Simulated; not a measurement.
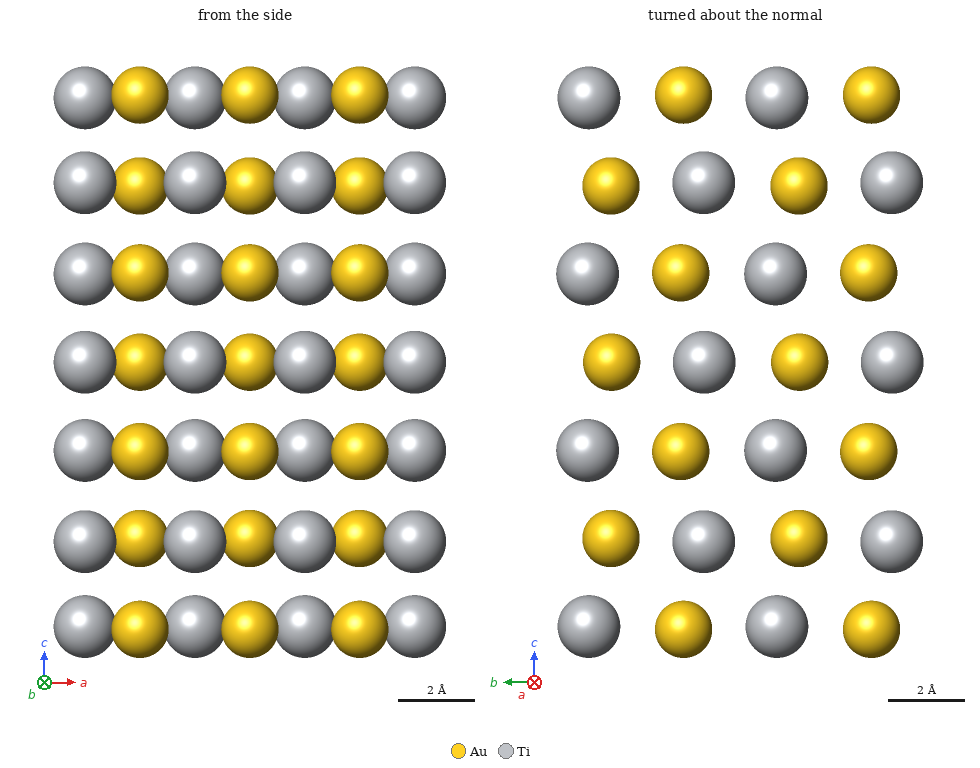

A spheres-only picture of a periodic slab, seen from the side and turned about the normal. The surface normal points up in side views; the vacuum is left out. 3×2 cells are drawn in the plane, with atoms at the edges repeated.

The cell holds 7 Ti, 7 Au. The slab was cut from bulk TiAu (Pmma).

> Name the terminations.

The top face ends in Au and Ti, the bottom face in Au and Ti. The two faces are alike.

> What is the thickness of the slab?

About 14 Å from the lowest to the highest atom.

> Name the atomic layers in order from the top face down.

Seven planes: TiAu / TiAu / TiAu / TiAu / TiAu / TiAu / TiAu.

> Give the Miller indices of the face.

(1 0 0).

All computed values are from DFT PBE, scalar-relativistic, plane waves, PAW. Settings: plane waves up to 420 eV, k-grid 12×7×1, Gaussian smearing of 0.1 eV, no spin polarisation.

> How large is the work function at the top and at the bottom?

4.41 eV on both faces.

The structure was taken from a structure based on an entry of the Materials Project, from which, or from its relaxed cell, a slab was cut. The atoms were relaxed in a fixed cell with the program, DFT PBE, scalar-relativistic, plane waves, PAW.

The PBE relaxation behind this (14 atoms in its input) took 5.8 min on 4 threads of Arm Neoverse V1, with a peak memory of 2 GiB. Command: `dft run input.yaml --threads 4 --pin off --max-ram 10240MiB --backend cpu --events-out ev --progress --plain --runs-dir out`. The host was shared, so the time is rough. The program was a development build.
